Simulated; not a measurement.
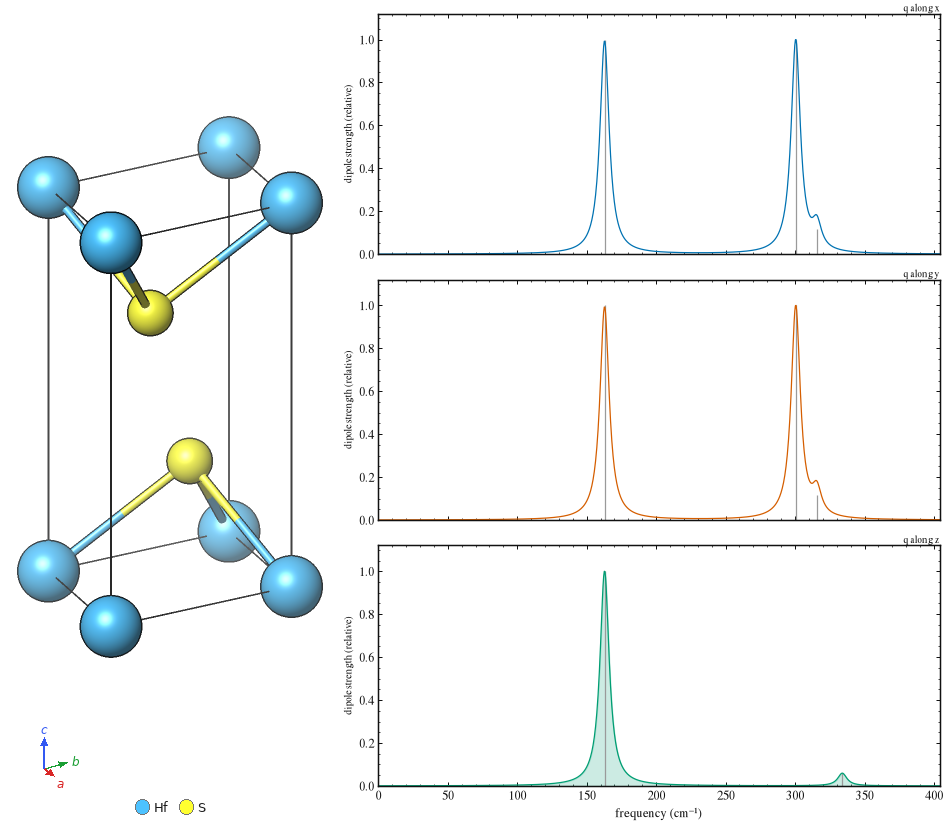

Computed with an electronic-structure code: optical phonons of an insulator on the approach to the zone centre along x, y and z with the field of polar modes, imaginary frequencies are negative, field response on a mesh refined by the program; plane waves with PAW datasets. Level: PBEsol, no spin polarisation.

- wave cutoff: 420 eV
- k mesh: 12×12×8
- occupations: fixed
- pressure: 4 GPa

Structure:
```cif
data_structure
_symmetry_space_group_name_H-M 'P 1'
_symmetry_Int_Tables_number 1
_cell_length_a 3.5295
_cell_length_b 3.5295
_cell_length_c 5.5065
_cell_angle_alpha 90.000
_cell_angle_beta 90.000
_cell_angle_gamma 120.000
_cell_volume 59.40
loop_
_atom_site_label
_atom_site_type_symbol
_atom_site_fract_x
_atom_site_fract_y
_atom_site_fract_z
_atom_site_occupancy
Hf1 Hf 0.00000 0.00000 0.00000 1
S1 S 0.66667 0.33333 0.73413 1
S2 S 0.33333 0.66667 0.26587 1
```

Polar optical modes, transverse and longitudinal, for each direction of approach to the zone centre for HfS₂, space group P-3m1 (No. 164). Lines are broadened by Lorentzians of 8 cm⁻¹ full width; each panel is scaled to its strongest line. The conventional cell is drawn beside the plot.

Along x the polar lines lie at 162.9, 300.5, 315.7 cm⁻¹; along y the polar lines lie at 162.9, 300.5, 315.7 cm⁻¹; along z the polar lines lie at 162.9, 334.0 cm⁻¹ (lines above 2 % of the strongest).

Note: a crossing between the sampled k points may be missed.

Input of the run:
```
crystal:
  lattice:
    - [3.5294589762, 0.0, 0.0]
    - [-1.7647294881, 3.056601135, 0.0]
    - [0.0, 0.0, 5.5064789931]
  atoms:
    - { symbol: Hf, position: [0.0, 0.0, 0.0] }
    - { symbol: S, position: [0.6666666667, 0.3333333333, 0.7341294374] }
    - { symbol: S, position: [0.3333333333, 0.6666666667, 0.2658705626] }
basis:
  ecutwfc: 420
kpoints:
  mp_grid: { grid: [12, 12, 8] }
hamiltonian:
  xc: pbesol
scf:
  occupations: { method: fixed }
output:
  eigenvalues: true
phonons:
  method: dfpt
  dielectric: true
  rigid_motions: translations
  eigenvectors: true
```

Run as:
```bash
dft run input.yaml --threads 1 --pin off --max-ram 3072MiB --backend cpu --events-out ev --progress --plain --runs-dir out
```

Timing: the PBEsol phonon run behind this took 9 min on one thread of Arm Neoverse V2, with a peak memory of 2.8 GiB. The host was shared with other jobs. The program was a development build.
